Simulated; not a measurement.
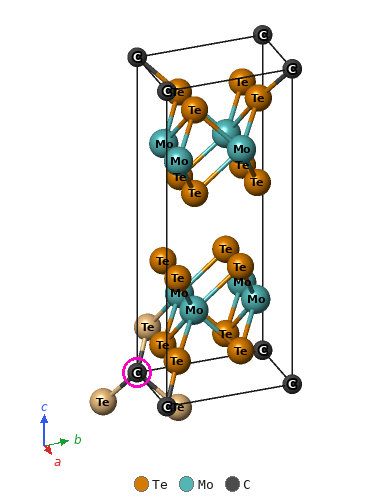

The figure gives a ball-and-stick picture of the atoms, viewed slightly off an axis. One simulation cell is framed, with atoms on its boundary repeated. The neighbours of the ringed atom that lie outside the box are added in fainter colours.

Cell dimensions are a = 6.99 Å, b = 6.99 Å, c = 13.70 Å, α = 90.00°, β = 90.00°, γ = 120.00°.

Contacts drawn as bonds: C–Te up to 2.48 Å, Mo–Te up to 3.42 Å (cut-off distances).

The composition is Te16Mo8C.

Describe the environment of the Mo atoms.

Answer. Each Mo has six Te in a trigonal prismatic arrangement at about 2.7 to 2.8 Å.

Look at the ringed atom: what is it and what does it bond to?

Answer. It is the only carbon atom in the cell, bonded to three Te in a trigonal pyramidal arrangement at about 2.2 to 2.3 Å.

What extended units do the bonds make?

Answer. The bonds build Te16Mo8C layers parallel to (001).

The model was built from a structure listed in the Materials Project, repeated into a supercell with a point defect put in. The atoms were relaxed in a fixed cell with DFT PBE+D3(BJ), scalar-relativistic, plane waves, PAW.

The PBE+D3(BJ) relaxation behind this (25 atoms in its input) took 9.4 min (wall time) on 4 threads of Arm Neoverse V2, with a peak memory of 2.9 GiB. The command was `dft run input.yaml --threads 4 --pin off --max-ram 10240MiB --backend cpu --events-out ev --progress --plain --runs-dir out`. The host was shared, so the time is rough. The program was a development build.
